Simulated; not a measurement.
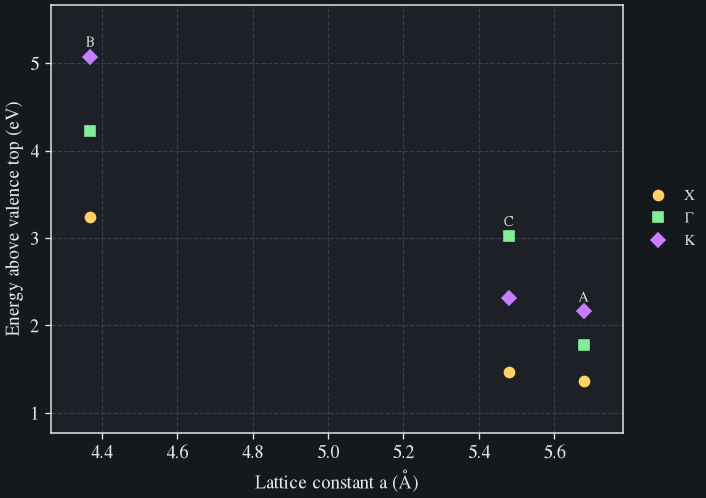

Lowest conduction level at each named k point, counted from the valence-band top at Γ, for three zincblende crystals against the lattice constant, each in a cell relaxed with r2SCAN. All by the program with LDA, without spin-orbit coupling, no moments; potentials: built-in PAW set.

### Which letter is which compound? They are AlP, AlAs and AlN.

A is AlAs; B is AlN; C is AlP.

### How does the value at Γ change from N to As?

AlN 4.22, AlP 3.02 and AlAs 1.78 eV: it falls at each step to the heavier element.

### With the valence top at Γ, which of these have their lowest conduction level there too?

Not one of them; AlN has it at X, AlP has it at X and AlAs has it at X.

| compound | a (Å) | k mesh | X (eV) | Γ (eV) | K (eV) |
| --- | --- | --- | --- | --- | --- |
| AlN | 4.370 | 10×10×10 | 3.24 | 4.22 | 5.07 |
| AlP | 5.479 | 8×8×8 | 1.47 | 3.02 | 2.31 |
| AlAs | 5.678 | 8×8×8 | 1.37 | 1.78 | 2.16 |

The PAW data sets were made with another functional. LDA, GGA and most meta-GGA functionals understate gaps. The usual form of AlN is wurtzite. AlAs: spin-orbit coupling is left out, which matters for As.

Run times: 3 timed runs behind this (LDA single point; inputs of 2 atoms) took 0.28 to 1.5 s of wall time each, on 2 to 8 threads of Intel Xeon 6975P-C (Granite Rapids), where recorded. Some hosts were shared, and the program was a development build.
